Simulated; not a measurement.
# Calculations on TaN

**1. Relaxation**

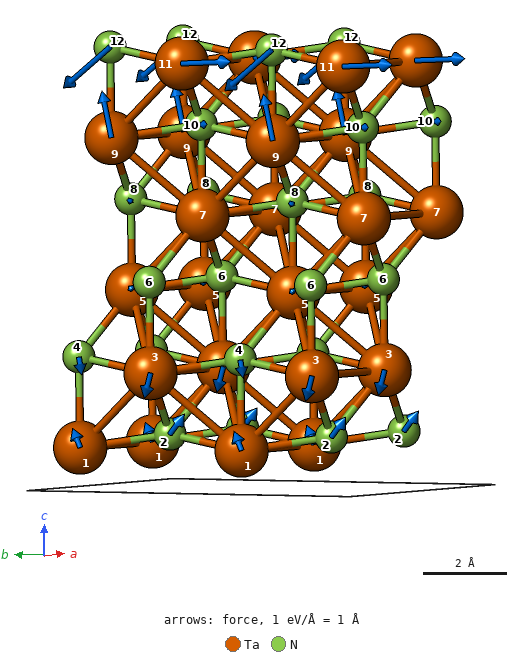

Starting geometry of a slab of composition TaN (cut from the P-6m2 phase) with the computed forces as blue arrows. A ball-and-stick model of the 2 × 2 repeat of the cell, outlined in the plane, without the vacuum, seen from a free direction.

Case: (1 0 1) slab, atoms relaxed. The slab is the (1 0 1) face of TaN.

These are results of DFT PBEsol, scalar-relativistic, plane waves, PAW, not measurements. Settings: plane-wave cutoff 420 eV; k-point mesh 13 × 9 × 1; occupations gaussian; smearing width 0.1 eV; no spin polarisation; dipole correction; atoms relaxed in a fixed cell; force threshold 0.02 eV/Å; at most 60 steps.

Question: Is this structure relaxed? If not, where do the atoms go?

Answer: It isn't relaxed: the largest force vector, on N12, is 1.80 eV/Å. The final displacements follow the starting forces only in part (cosine between the two patterns 0.84). N12 moves most relative to the layer's centre: 0.15 Å at 59° to the normal (−c side). Largest moves by element: N 0.15 Å, Ta 0.06 Å. The cell doesn't change. Among the contacts that change: Ta11–N12 2.216 → 2.384 Å, Ta11–N12 (another image) 2.216 → 2.081 Å, Ta9–N12 2.216 → 2.130 Å, Ta9–Ta11 2.924 → 2.868 Å. Among the angles between lasting bonds that change: Ta11–N12–Ta11 82.6° → 89.3°, Ta9–N12–Ta11 82.6° → 85.9°, Ta3–N2–Ta3 82.6° → 84.9°. Over 5 geometry steps the energy falls by 0.236 eV per cell of the calculation. Largest force component: 1.5 eV/Å at the start, 0.0032 eV/Å at the end.

**2. Relaxation**

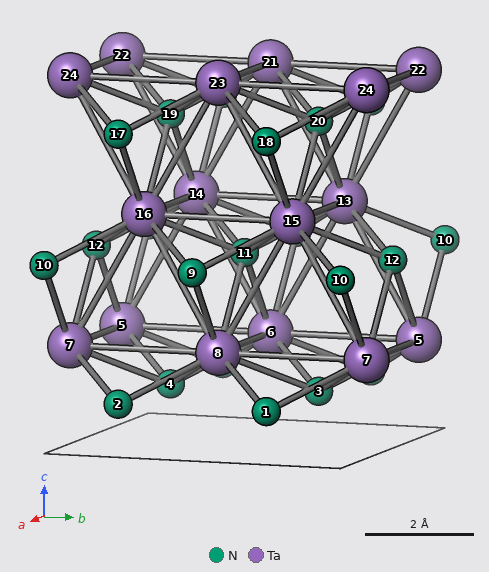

This is the input geometry for a constrained relaxation of a slab of composition TaN (cut from the P-6m2 phase). The picture is a ball-and-stick view of the cell of the calculation, outlined in the plane, without the vacuum, seen slightly off an axis.

Case: clean slab, lower planes held. The slab is the (1 0 0) face of TaN. 12 atoms are held fixed.

These are results of DFT PBE+D3(BJ), scalar-relativistic, plane waves, PAW, not measurements.

Input
```yaml
crystal:
  lattice:
    - [5.7615861975, 0.0, 0.0]
    - [0.0, 5.8570264691, 0.0]
    - [0.0, 0.0, 21.917722665]
  atoms:
    - { symbol: "N", position: [0.0, 0.75, 0.3650014248] }
    - { symbol: "N", position: [0.0, 0.25, 0.3650014248] }
    - { symbol: "N", position: [0.5, 0.75, 0.3650014248] }
    - { symbol: "N", position: [0.5, 0.25, 0.3650014248] }
    - { symbol: Ta, position: [0.25, 0.0, 0.4035724463] }
    - { symbol: Ta, position: [0.25, 0.5, 0.4035724463] }
    - { symbol: Ta, position: [0.75, 0.0, 0.4035724463] }
    - { symbol: Ta, position: [0.75, 0.5, 0.4035724463] }
    - { symbol: "N", position: [0.0, 0.5, 0.4807144893] }
    - { symbol: "N", position: [0.0, 0.0, 0.4807144893] }
    - { symbol: "N", position: [0.5, 0.5, 0.4807144893] }
    - { symbol: "N", position: [0.5, 0.0, 0.4807144893] }
    - { symbol: Ta, position: [0.25, 0.75, 0.5192855107] }
    - { symbol: Ta, position: [0.25, 0.25, 0.5192855107] }
    - { symbol: Ta, position: [0.75, 0.75, 0.5192855107] }
    - { symbol: Ta, position: [0.75, 0.25, 0.5192855107] }
    - { symbol: "N", position: [0.0, 0.25, 0.5964275537] }
    - { symbol: "N", position: [0.0, 0.75, 0.5964275537] }
    - { symbol: "N", position: [0.5, 0.25, 0.5964275537] }
    - { symbol: "N", position: [0.5, 0.75, 0.5964275537] }
    - { symbol: Ta, position: [0.25, 0.5, 0.6349985752] }
    - { symbol: Ta, position: [0.25, 0.0, 0.6349985752] }
    - { symbol: Ta, position: [0.75, 0.5, 0.6349985752] }
    - { symbol: Ta, position: [0.75, 0.0, 0.6349985752] }
basis:
  ecutwfc: 420
kpoints:
  mp_grid: { grid: [3, 3, 1] }
hamiltonian:
  xc: pbe
  dispersion: d3bj
scf:
  occupations: { method: gaussian, width: 0.1 }
output:
  forces: true
  eigenvalues: true
  write_density: true
  write_potential: true
  elf: true
  volumetric_format: npy
relax:
  adjacent_minimum: "off"
  f_tol: 0.03
  max_steps: 70
  constraints: [{ sites: [0, 1, 2, 3, 4, 5, 6, 7, 8, 9, 10, 11] }]
efield:
  axis: 3
  dipole_correction: true
  ramp_width: 0.04
```

Run as
```bash
dft run input.yaml --threads 4 --pin off --max-ram 10240MiB --backend cpu --events-out ev --progress --plain --runs-dir out
```

> Where does the constrained relaxation end?

Over 2 accepted moves (3 points after the start) the energy falls by 46.2 meV per cell of the calculation. The largest force component left free by the constraints goes from 0.39 to 0.018 eV/Å. The line search rejected the trial step at point 1 of the run, counted from 0. The largest moves, 0.049 Å, are those of Ta21, Ta22, Ta23 and Ta24. Ta21 goes along the normal (+c). By element the largest moves are Ta 0.049 Å, N 0.029 Å. The lattice vectors keep their values. Some distances before and after: Ta5–Ta13 2.929 → 2.956 Å, Ta13–Ta21 2.929 → 2.944 Å, N10–Ta13 2.221 → 2.233 Å.

**3. A change**

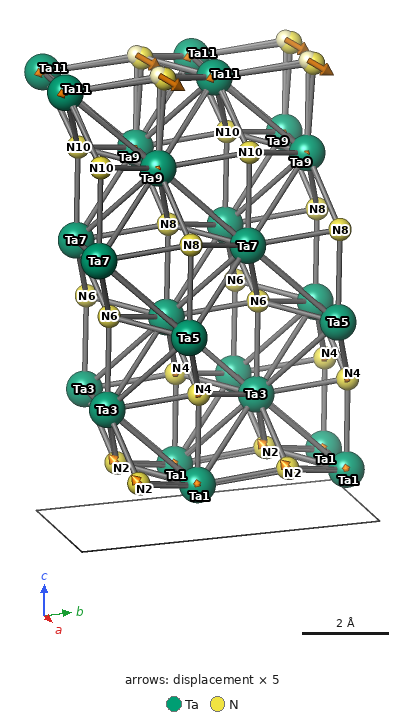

A (1 0 1) slab of TaN as cut from the relaxed bulk, drawn pale, and a changed version of it, drawn solid. The orange arrows show how the atoms are displaced, magnified 5 times. Style: ball-and-stick. Shown: the 2 × 2 repeat of the cell, outlined in the plane, without the vacuum, slightly off an axis.

These are results of DFT PBEsol, scalar-relativistic, plane waves, PAW, not measurements. Set-up: plane-wave cutoff 420 eV; occupations gaussian; smearing width 0.1 eV; no spin polarisation. The k-mesh is chosen for each cell (13×9×18, 13×9×1).

**What was done to the structure, and with what result?**

The atoms of the slab are relaxed at the bulk's in-plane cell. The surface energy (mean of the two faces) falls from 3.58 to 3.41 J/m². The top spacing, between the N and Ta planes, goes from 0.32 to 0.26 Å (−19.0 %), the bottom one (Ta to N) from 0.32 to 0.33 Å (+5.8 %). The cell doesn't change. The atom that moves furthest relative to the layer's centre is an N atom (0.15 Å at 59° to the normal (−c side)). By element the largest moves are N 0.15 Å, Ta 0.06 Å. Among the bonded contacts that change: N–Ta 2.216 → 2.080 to 2.384 Å, Ta–Ta 2.924 → 2.868 to 2.938 Å, Ta–Ta 2.871 → 2.847 to 2.898 Å.

Wall times, where recorded: PBE+D3(BJ) relaxation (24 atoms), 32 s on 4 threads of Intel Xeon 6975P-C (Granite Rapids); PBEsol single point (12 atoms), 2.7 min on one thread of Intel Xeon at 2.7 GHz; PBEsol relaxation (12 atoms), 14 min on one thread of Intel Xeon at 2.7 GHz. Each time covers all that its run computed. The hosts were shared, and the program was a development build.
